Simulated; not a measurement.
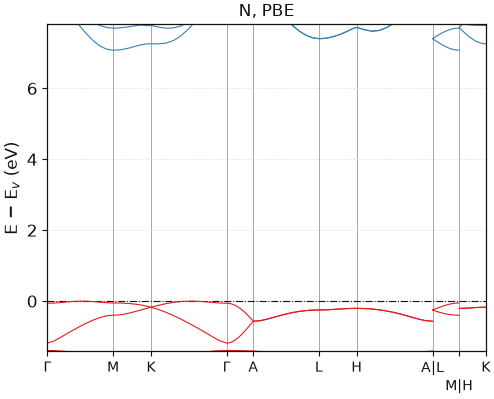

Band structure. Energies are counted from the top of the valence band.

Question: Which Bravais lattice do the labels of the path belong to?

Answer: A hexagonal (primitive) lattice: the path Γ–M–K–Γ–A–L–H–A|L–M|H–K runs through the special points of its Brillouin zone.

System: N, space group P6_3/mmc, 4 atoms in the cell.

Computed with an electronic-structure code: DFT, PBE, plane waves, PAW, no spin polarisation, 12×12×4 k mesh.

Question: Is there a gap? Give its size, its kind and where the band edges lie.

Answer: An insulator. The gap along this path is 7.08 eV, from the valence-band top between K and Γ to the conduction-band bottom at M; the smallest direct gap, at M, is only slightly larger at 7.13 eV.

The atoms aren't at rest in this cell (largest force 1.2 eV/Å), so the relaxed material can differ.

Cost: the PBE band structure behind this (4 atoms in its input) needed 2.9 s (wall time) on 2 threads of Arm Neoverse V1, with a peak memory of 0.34 GiB. The host was shared, so the time is rough. The program was a development build.
